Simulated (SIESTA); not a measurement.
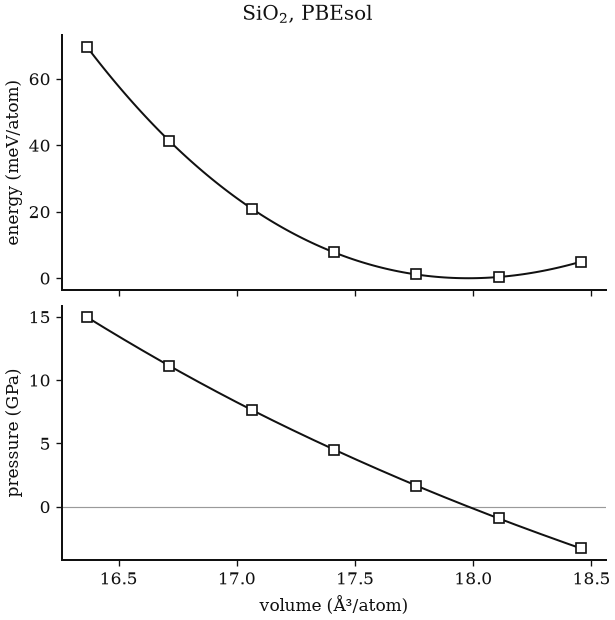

Plotted: energy and pressure against volume for SiO₂, space group I4/mmm (No. 139).

Starting cell:
```yaml
crystal:
  lattice:
    - [-4.47204, 4.47204, 2.61177]
    - [4.47204, -4.47204, 2.61177]
    - [4.47204, 4.47204, -2.61177]
  atoms:
    - { symbol: Si, position: [0.82311, 0.82311, 0.64622] }
    - { symbol: Si, position: [0.17689, 0.82311, 0.00000] }
    - { symbol: Si, position: [0.82311, 0.17689, 0.00000] }
    - { symbol: Si, position: [0.17689, 0.17689, 0.35378] }
    - { symbol: O, position: [0.00000, 0.79145, 0.79145] }
    - { symbol: O, position: [0.20855, 0.00000, 0.20855] }
    - { symbol: O, position: [0.79145, 0.00000, 0.79145] }
    - { symbol: O, position: [0.00000, 0.20855, 0.20855] }
    - { symbol: O, position: [0.00000, 0.00000, 0.50000] }
    - { symbol: O, position: [0.50000, 0.00000, 0.00000] }
    - { symbol: O, position: [0.00000, 0.50000, 0.00000] }
    - { symbol: O, position: [0.50000, 0.50000, 0.50000] }
```

How it was computed, with SIESTA 5.4.2: DFT in numerical atomic orbitals with pseudopotentials, no spin polarisation; energies at scaled volumes of the given cell, shape and fractions fixed, counted from the fit's minimum, third-order Birch-Murnaghan fit. Level: PBEsol.

| setting | value |
| --- | --- |
| k mesh | 4×4×4 |
| occupations | Fermi–Dirac |
| smearing width | 0.05 eV |
| potentials | PseudoDojo 0.4 standard, converted to PSML, two zetas on semicore shells |
| program settings | basis DZP, mesh cutoff 800 Ry |

> Give the fitted equation-of-state parameters.

A third-order Birch–Murnaghan fit gives V0 = 17.98 Å³/atom, B0 = 132 GPa and B′ = 4.0.

> Read off the course of the pressure.

It falls from 14.97 GPa at volume 16.37 Å³/atom to −3.29 GPa at 18.46 Å³/atom, and changes sign near 17.98 Å³/atom.

Keep in mind: mulliken charges mean little with such far-reaching orbitals; the atomic fractions, and in a volume scan the shape, are frozen while scaling, which makes layered, chain and framework solids too stiff.

Wall times with 12 atoms in the input, where recorded: PBEsol single point (6 runs), 2.8 to 13 min each; PBEsol equation of state, 60 min. They ran on one thread of Intel Xeon 6975P-C (Granite Rapids) or Intel Xeon at 2.5 GHz (Skylake/Cascade Lake). The times give a sense of scale, and aren't a controlled comparison. The hosts were shared with other jobs, which can slow a run.
